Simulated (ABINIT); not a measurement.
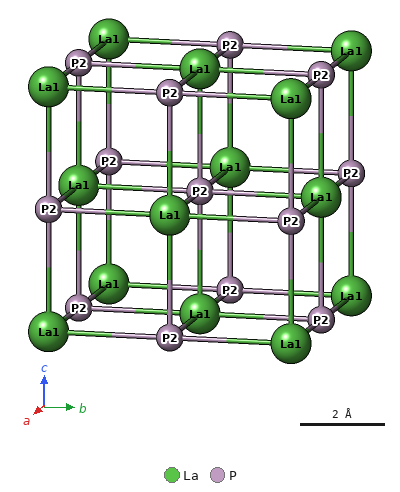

**Figure 1.** The structure (ball-and-stick view of the cell 4 times as large as that of the calculation, set on its symmetry axes, seen slightly off an axis; atoms are numbered from 1 in the order of the input). An atom can appear more than once, as a periodic image. Near neighbours in the periodic cell (some may lie outside the picture): La has 6 P at 2.99 Å; P has 6 La at 2.99 Å.

Run report: LaP, elastic calculation (part 1 of 3)

The run: elastic calculation of LaP (Fm-3m, 2 atoms in the cell). Method and program: Kohn-Sham DFT of a periodic cell, PBEsol, PseudoDojo NC SR PBEsol v0.4.1 standard, no spin polarisation (ABINIT 10.8.3).

The structure derives from an entry of the Crystallography Open Database.

Log
```
.Version 10.8.3 of ABINIT
 DATASET    1 : space group Fm -3 m (#225); Bravais cF (face-center cubic)
================================================================================
 Values of the parameters that define the memory need for DATASET  1.
     intxc =       0    ionmov =       0      iscf =       7    lmnmax =       8
     lnmax =       8     mgfft =      54  mpssoang =       4    mqgrid =    3001
     natom =       2  nloc_mem =       1    nspden =       1   nspinor =       1
    nsppol =       1      nsym =      48    n1xccc =    2501    ntypat =       2
    occopt =       3   xclevel =       2
       mpw =        7041          nfft =      157464          nkpt =          10
================================================================================
================================================================================

 DATASET    2 : space group Fm -3 m (#225); Bravais cF (face-center cubic)
================================================================================
 Values of the parameters that define the memory need for DATASET  2 (RF).
     intxc =       0      iscf =       7    lmnmax =       8     lnmax =       8
     mgfft =      54  mpssoang =       4    mqgrid =    3001     natom =       2
  nloc_mem =       1    nspden =       1   nspinor =       1    nsppol =       1
      nsym =      48    n1xccc =    2501    ntypat =       2    occopt =       3
   xclevel =       2
      nfft =      157464          nkpt =         128
================================================================================
================================================================================

--------------------------------------------------------------------------------
------------- Echo of variables that govern the present computation ------------
--------------------------------------------------------------------------------
 -outvars: echo values of preprocessed input variables --------
            acell      7.9885390260E+00  7.9885390260E+00  7.9885390260E+00 Bohr
              amu      1.38905500E+02  3.09737620E+01
          chkprim           0
      chksymtnons           0
             ecut      5.50000000E+01 Hartree
           ecutsm      5.00000000E-01 Hartree
           getwfk1          0
           getwfk2          1
              ixc     -116133
           jdtset        1    2
                       outvar_i_n : Printing only first  50 k-points.
           kptopt1          1
           kptopt2          2
         kptrlatt        4   -4    4     -4    4    4     -4   -4    4
          kptrlen      4.51900009E+01
            natom           2
            nband1         19
            nband2         19
           nbdbuf1          4
           nbdbuf2          2
           ndtset           2
            ngfft          54      54      54
             nkpt1         10
             nkpt2        128
            nline1          6
            nline2          4
             nqpt1          0
             nqpt2          1
            nstep          80
             nsym          48
           ntypat           2
                       prtocc : prtvol=0, do not print more k-points.
           occopt           3
        optdriver1          0
        optdriver2          1
           prtden           0
        prtebands           0
           prteig           0
            prtwf1          1
            prtwf2          0
           rfphon1          0
           rfphon2          1
           rfstrs1          0
           rfstrs2          3
            rprim      0.0000000000E+00  7.0710678120E-01  7.0710678120E-01
                       7.0710678120E-01  0.0000000000E+00  7.0710678120E-01
                       7.0710678120E-01  7.0710678120E-01  0.0000000000E+00
           shiftk      5.00000000E-01  5.00000000E-01  5.00000000E-01
          spgroup         225
           tolsym      1.00000000E-06
           tolvrs1     1.00000000E-15
           tolvrs2     1.00000000E-10
           tolwfr1     1.00000000E-14
           tolwfr2     0.00000000E+00
           tsmear      1.83747000E-03 Hartree
            typat      1  2
                       outvars : Printing only first  50 k-points.
           xangst      0.0000000000E+00  0.0000000000E+00  0.0000000000E+00
                       2.9891898301E+00  2.9891898301E+00  2.9891898301E+00
            xcart      0.0000000000E+00  0.0000000000E+00  0.0000000000E+00
                       5.6487501172E+00  5.6487501172E+00  5.6487501172E+00
             xred      0.0000000000E+00  0.0000000000E+00  0.0000000000E+00
                       5.0000000000E-01  5.0000000000E-01  5.0000000000E-01
            znucl       57.00000   15.00000

================================================================================

 chkinp: Checking input parameters for consistency, jdtset=   1.

 chkinp: Checking input parameters for consistency, jdtset=   2.

================================================================================
== DATASET  1 ==================================================================

--- !DatasetInfo
iteration_state: {dtset: 1, }
dimensions: {natom: 2, nkpt: 10, mband: 19, nsppol: 1, nspinor: 1, nspden: 1, mpw: 7041, }
cutoff_energies: {ecut:  55.0, pawecutdg:  -1.0, }
electrons: {nelect:   1.60000000E+01, charge:   0.00000000E+00, occopt:   3.00000000E+00, tsmear:   1.83747000E-03, }
meta: {optdriver: 0, ionmov: 0, optcell: 0, iscf: 7, paral_kgb: 0, }
...

 Real(R)+Recip(G) space primitive vectors, cartesian coordinates (Bohr,Bohr^-1):
 R(1)=  0.0000000  5.6487501  5.6487501  G(1)= -0.0885152  0.0885152  0.0885152
 R(2)=  5.6487501  0.0000000  5.6487501  G(2)=  0.0885152 -0.0885152  0.0885152
 R(3)=  5.6487501  5.6487501  0.0000000  G(3)=  0.0885152  0.0885152 -0.0885152
 Unit cell volume ucvol=  3.6048491E+02 bohr^3
 Angles (23,13,12)=  6.00000000E+01  6.00000000E+01  6.00000000E+01 degrees

 getcut: wavevector=  0.0000  0.0000  0.0000  ngfft=  54  54  54
         ecut(hartree)=     55.000   => boxcut(ratio)=   2.02548

--- Pseudopotential description ------------------------------------------------
- pspini: atom type   1  psp file is ./La.upf
  57.00000  11.00000  180301                  znucl, zion, pspdat
12 -116133 3 -1 1812                          pspcod,pspxc,lmax,lloc,mmax
     nproj     2     2     2     2

- pspini: atom type   2  psp file is ./P.upf
  15.00000   5.00000  180301                  znucl, zion, pspdat
12 -116133 2 -1 1298                          pspcod,pspxc,lmax,lloc,mmax
     nproj     2     2     2     0

   5.82360466E+02                                ecore*ucvol(ha*bohr**3)
--------------------------------------------------------------------------------

================================================================================

--- !BeginCycle
iteration_state: {dtset: 1, }
solver: {iscf: 7, nstep: 80, nline: 6, wfoptalg: 0, }
tolerances: {tolwfr: 1.00E-14, tolvrs: 1.00E-15, }
...

     iter   Etot(hartree)      deltaE(h)  residm     vres2
 ETOT  1  -42.091071270471    -4.209E+01 9.893E-02 3.010E+02
 ETOT  2  -42.139263891834    -4.819E-02 6.739E-03 1.385E+02
 ETOT  3  -42.148294369280    -9.030E-03 1.198E-03 1.145E+00
 ETOT  4  -42.148479354645    -1.850E-04 2.098E-03 1.891E-01
 ETOT  5  -42.148492767338    -1.341E-05 2.464E-04 2.339E-03
 ETOT  6  -42.148492931569    -1.642E-07 2.470E-04 1.247E-04
 ETOT  7  -42.148492940113    -8.544E-09 8.617E-05 8.812E-08
 ETOT  8  -42.148492940125    -1.255E-11 5.001E-05 8.859E-10
 ETOT  9  -42.148492940126    -6.395E-13 6.279E-05 9.319E-11
 ETOT 10  -42.148492940125     1.329E-12 3.441E-05 2.180E-12
 ETOT 11  -42.148492940126    -1.222E-12 2.516E-05 3.420E-13
 ETOT 12  -42.148492940125     1.450E-12 1.044E-05 2.558E-14
 ETOT 13  -42.148492940126    -1.634E-12 6.867E-06 1.723E-15
 ETOT 14  -42.148492940126    -1.847E-13 2.624E-06 2.014E-17
 ETOT 15  -42.148492940125     1.066E-12 1.713E-06 7.462E-17
 ETOT 16  -42.148492940126    -1.201E-12 6.333E-07 2.397E-16
 ETOT 17  -42.148492940126     9.095E-13 4.171E-07 2.404E-16
 ETOT 18  -42.148492940126    -7.105E-14 1.516E-07 1.770E-16
 ETOT 19  -42.148492940126     2.132E-14 1.009E-07 2.123E-16
 ETOT 20  -42.148492940125     3.126E-13 3.627E-08 3.412E-16
 ETOT 21  -42.148492940126    -9.592E-13 2.439E-08 2.926E-16
 ETOT 22  -42.148492940125     8.100E-13 8.694E-09 1.237E-16
 ETOT 23  -42.148492940125     3.695E-13 5.900E-09 2.230E-17
 ETOT 24  -42.148492940125    -3.553E-13 2.089E-09 7.922E-21
 ETOT 25  -42.148492940124     1.613E-12 1.429E-09 5.347E-19
 ETOT 26  -42.148492940124    -5.471E-13 5.031E-10 3.975E-19
 ETOT 27  -42.148492940124     4.547E-13 3.466E-10 4.033E-19
 ETOT 28  -42.148492940125    -6.253E-13 1.214E-10 6.560E-19
 ETOT 29  -42.148492940124     6.253E-13 8.413E-11 2.855E-19
 ETOT 30  -42.148492940124    -2.487E-13 2.935E-11 1.233E-20
 ETOT 31  -42.148492940124     9.237E-14 2.044E-11 1.230E-20
 ETOT 32  -42.148492940124     1.279E-13 7.103E-12 1.328E-20
 ETOT 33  -42.148492940124    -4.121E-13 4.968E-12 1.561E-20
 ETOT 34  -42.148492940124    -1.208E-13 1.721E-12 6.577E-20
 ETOT 35  -42.148492940124     3.340E-13 1.208E-12 1.356E-21
 ETOT 36  -42.148492940125    -3.979E-13 4.173E-13 5.918E-21
 ETOT 37  -42.148492940124     1.563E-13 2.939E-13 4.185E-21
 ETOT 38  -42.148492940124    -7.816E-14 1.013E-13 4.651E-21
 ETOT 39  -42.148492940124     7.816E-14 7.152E-14 6.247E-23
 ETOT 40  -42.148492940124     2.132E-14 2.460E-14 8.821E-22
 ETOT 41  -42.148492940124     1.421E-14 1.741E-14 4.562E-22
 ETOT 42  -42.148492940124     1.208E-13 9.982E-15 9.593E-22

 At SCF step   42  max residual=  9.98E-15 < tolwfr=  1.00E-14 AND vres2   =  9.59E-22 < tolvrs=  1.00E-15 =>converged.

 Cartesian components of stress tensor (hartree/bohr^3)
  sigma(1 1)= -8.47221614E-07  sigma(3 2)=  0.00000000E+00
  sigma(2 2)= -8.47221614E-07  sigma(3 1)=  0.00000000E+00
  sigma(3 3)= -8.47221614E-07  sigma(2 1)=  0.00000000E+00

--- !ResultsGS
iteration_state: {dtset: 1, }
comment   : Summary of ground state results
lattice_vectors:
- [  0.0000000,   5.6487501,   5.6487501, ]
- [  5.6487501,   0.0000000,   5.6487501, ]
- [  5.6487501,   5.6487501,   0.0000000, ]
lattice_lengths: [   7.98854,    7.98854,    7.98854, ]
lattice_angles: [ 60.000,  60.000,  60.000, ] # degrees, (23, 13, 12)
lattice_volume:   3.6048491E+02
convergence: {deltae:  1.208E-13, res2:  9.593E-22, residm:  9.982E-15, diffor: null, }
etotal    :  -4.21484929E+01
entropy   :   0.00000000E+00
fermie    :   2.42350484E-01
cartesian_stress_tensor: # hartree/bohr^3
- [ -8.47221614E-07,   0.00000000E+00,   0.00000000E+00, ]
- [  0.00000000E+00,  -8.47221614E-07,   0.00000000E+00, ]
- [  0.00000000E+00,   0.00000000E+00,  -8.47221614E-07, ]
pressure_GPa:   2.4926E-02
xred      :
- [  0.0000E+00,   0.0000E+00,   0.0000E+00, La]
- [  5.0000E-01,   5.0000E-01,   5.0000E-01,  P]
cartesian_forces: # hartree/bohr
- [ -0.00000000E+00,  -0.00000000E+00,  -0.00000000E+00, ]
- [ -0.00000000E+00,  -0.00000000E+00,  -0.00000000E+00, ]
force_length_stats: {min:   0.00000000E+00, max:   0.00000000E+00, mean:   0.00000000E+00, }
...

 Integrated electronic density in atomic spheres:
 ------------------------------------------------
 Atom  Sphere_radius  Integrated_density
    1        2.00000          6.04944569
    2        2.00000          2.76265123
================================================================================

 ----iterations are completed or convergence reached----

 Mean square residual over all n,k,spin=   51.903E-16; max=  99.815E-16
 reduced coordinates (array xred) for    2 atoms
       0.000000000000      0.000000000000      0.000000000000
       0.500000000000      0.500000000000      0.500000000000
 rms dE/dt=  0.0000E+00; max dE/dt=  0.0000E+00; dE/dt below (all hartree)
    1       0.000000000000      0.000000000000      0.000000000000
    2       0.000000000000      0.000000000000      0.000000000000

 cartesian coordinates (angstrom) at end:
    1      0.00000000000000     0.00000000000000     0.00000000000000
    2      2.98918983006131     2.98918983006131     2.98918983006131

 cartesian forces (hartree/bohr) at end:
    1     -0.00000000000000    -0.00000000000000    -0.00000000000000
    2     -0.00000000000000    -0.00000000000000    -0.00000000000000
 frms,max,avg= 0.0000000E+00 0.0000000E+00   0.000E+00  0.000E+00  0.000E+00 h/b

 cartesian forces (eV/Angstrom) at end:
    1     -0.00000000000000    -0.00000000000000    -0.00000000000000
    2     -0.00000000000000    -0.00000000000000    -0.00000000000000
 frms,max,avg= 0.0000000E+00 0.0000000E+00   0.000E+00  0.000E+00  0.000E+00 e/A
 length scales=  7.988539025999  7.988539025999  7.988539025999 bohr
              =  4.227352798100  4.227352798100  4.227352798100 angstroms
 Fermi (or HOMO) energy (hartree) =   0.24235   Average Vxc (hartree)=  -0.37279
 Eigenvalues (hartree) for nkpt=  10  k points:
 kpt#   1, nband= 19, wtk=  0.09375, kpt= -0.1250 -0.2500  0.0000 (reduced coord)
  -0.92290   -0.32974   -0.32009   -0.31956   -0.07599    0.17199    0.21409    0.21987
   0.28523    0.33320    0.33604    0.34724    0.35127    0.35289    0.36127    0.36676
   0.37379    0.39474    0.41603
      occupation numbers for kpt#   1
   2.00000    2.00000    2.00000    2.00000    2.00000    2.00000    2.00000    1.99999
   0.00000    0.00000    0.00000    0.00000    0.00000    0.00000    0.00000    0.00000
   0.00000    0.00000    0.00000
 prteigrs : prtvol=0 or 1, do not print more k-points.

--- !EnergyTerms
iteration_state     : {dtset: 1, }
comment             : Components of total free energy in Hartree
kinetic             :  1.10281697575380E+01
hartree             :  4.10290293445697E+00
xc                  : -1.03984612237659E+01
Ewald energy        : -3.49307574146151E+01
psp_core            :  1.61549195376726E+00
local_psp           : -1.83788632792789E+01
non_local_psp       :  4.81302572030867E+00
internal            : -4.21484915515891E+01
'-kT*entropy'       : -1.38853515465272E-06
total_energy        : -4.21484929401242E+01
total_energy_eV     : -1.14691892107972E+03
band_energy         : -2.80817986266906E+00
...

 Cartesian components of stress tensor (hartree/bohr^3)
  sigma(1 1)= -8.47221614E-07  sigma(3 2)=  0.00000000E+00
  sigma(2 2)= -8.47221614E-07  sigma(3 1)=  0.00000000E+00
  sigma(3 3)= -8.47221614E-07  sigma(2 1)=  0.00000000E+00

-Cartesian components of stress tensor (GPa)         [Pressure=  2.4926E-02 GPa]
- sigma(1 1)= -2.49261205E-02  sigma(3 2)=  0.00000000E+00
- sigma(2 2)= -2.49261205E-02  sigma(3 1)=  0.00000000E+00
- sigma(3 3)= -2.49261205E-02  sigma(2 1)=  0.00000000E+00

================================================================================
== DATASET  2 ==================================================================

--- !DatasetInfo
iteration_state: {dtset: 2, }
dimensions: {natom: 2, nkpt: 128, mband: 19, nsppol: 1, nspinor: 1, nspden: 1, mpw: 7041, }
cutoff_energies: {ecut:  55.0, pawecutdg:  -1.0, }
electrons: {nelect:   1.60000000E+01, charge:   0.00000000E+00, occopt:   3.00000000E+00, tsmear:   1.83747000E-03, }
meta: {optdriver: 1, rfphon: 1, rfstrs: 3, }
...

 mkfilename : getwfk/=0, take file _WFK from output of DATASET   1.

 Real(R)+Recip(G) space primitive vectors, cartesian coordinates (Bohr,Bohr^-1):
 R(1)=  0.0000000  5.6487501  5.6487501  G(1)= -0.0885152  0.0885152  0.0885152
 R(2)=  5.6487501  0.0000000  5.6487501  G(2)=  0.0885152 -0.0885152  0.0885152
 R(3)=  5.6487501  5.6487501  0.0000000  G(3)=  0.0885152  0.0885152 -0.0885152
 Unit cell volume ucvol=  3.6048491E+02 bohr^3
 Angles (23,13,12)=  6.00000000E+01  6.00000000E+01  6.00000000E+01 degrees
 setup1 : take into account q-point for computing boxcut.

 getcut: wavevector=  0.0000  0.0000  0.0000  ngfft=  54  54  54
         ecut(hartree)=     55.000   => boxcut(ratio)=   2.02548
--------------------------------------------------------------------------------

 symkchk : k-point set has full space-group symmetry.

 ==>  initialize data related to q vector <==

 The list of irreducible perturbations for this q vector is:
    1)    idir= 1    ipert=   1
    2)    idir= 1    ipert=   2
    3)    idir= 1    ipert=   5
    4)    idir= 2    ipert=   5
    5)    idir= 3    ipert=   5
    6)    idir= 1    ipert=   6
    7)    idir= 2    ipert=   6
    8)    idir= 3    ipert=   6

================================================================================

 The perturbation idir=   2  ipert=   1 is
 symmetric of a previously calculated perturbation.
 So, its SCF calculation is not needed.

 The perturbation idir=   3  ipert=   1 is
 symmetric of a previously calculated perturbation.
 So, its SCF calculation is not needed.

 The perturbation idir=   2  ipert=   2 is
 symmetric of a previously calculated perturbation.
 So, its SCF calculation is not needed.

 The perturbation idir=   3  ipert=   2 is
 symmetric of a previously calculated perturbation.
 So, its SCF calculation is not needed.

--------------------------------------------------------------------------------
 Perturbation wavevector (in red.coord.)   0.000000  0.000000  0.000000
 Perturbation : displacement of atom   1   along direction   1
 Found     4 symmetries that leave the perturbation invariant.
 symkpt : the number of k-points, thanks to the symmetries,
 is reduced to    40 .

--------------------------------------------------------------------------------
```

Time and hardware: a run of the PBEsol elastic-constant calculation behind this (2 atoms in its input) took 5 min (wall time) on 4 MPI ranks of Intel Xeon 6975P-C (Granite Rapids). The host was shared, so the time is rough.
